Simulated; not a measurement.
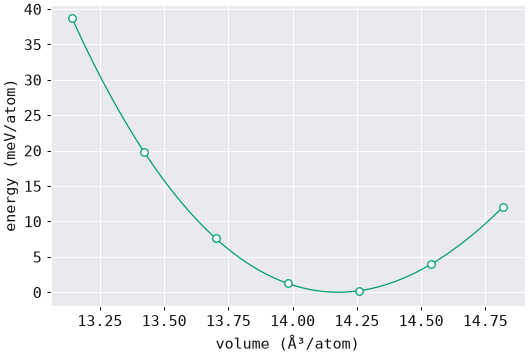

The picture above shows the energy against volume for TiSi₂, space group Fddd (No. 70).

Cell as given: a = 5.927 Å, b = 4.887 Å, c = 4.761 Å, α = 75.79°, β = 53.07°, γ = 51.14°; 6 atoms.

Method: all-electron LAPW DFT, no spin polarisation; energies at scaled volumes of the given cell, shape and fractions fixed, counted from the fit's minimum, third-order Birch-Murnaghan fit. Level: PBE.

```json
{"setting": "k mesh", "value": "7×7×7"}
{"setting": "occupations", "value": "Fermi–Dirac"}
{"setting": "smearing width", "value": "0.05 eV"}
{"setting": "potentials", "value": "all electron LAPW, scalar relativistic"}
{"setting": "program settings", "value": "basis error eV/atom 0.001"}
```

What equilibrium volume and bulk modulus follow from the curve?

Answer. A third-order Birch–Murnaghan fit gives V0 = 14.18 Å³/atom, B0 = 144 GPa and B′ = 4.3.

Keep in mind: the atomic fractions, and in a volume scan the shape, are frozen while scaling, which makes layered, chain and framework solids too stiff.

Cost: the PBE equation of state behind this (6 atoms in its input) took 83 s (wall time) on 4 threads of Arm Neoverse V2. The host was shared with other jobs. The program was a development build.
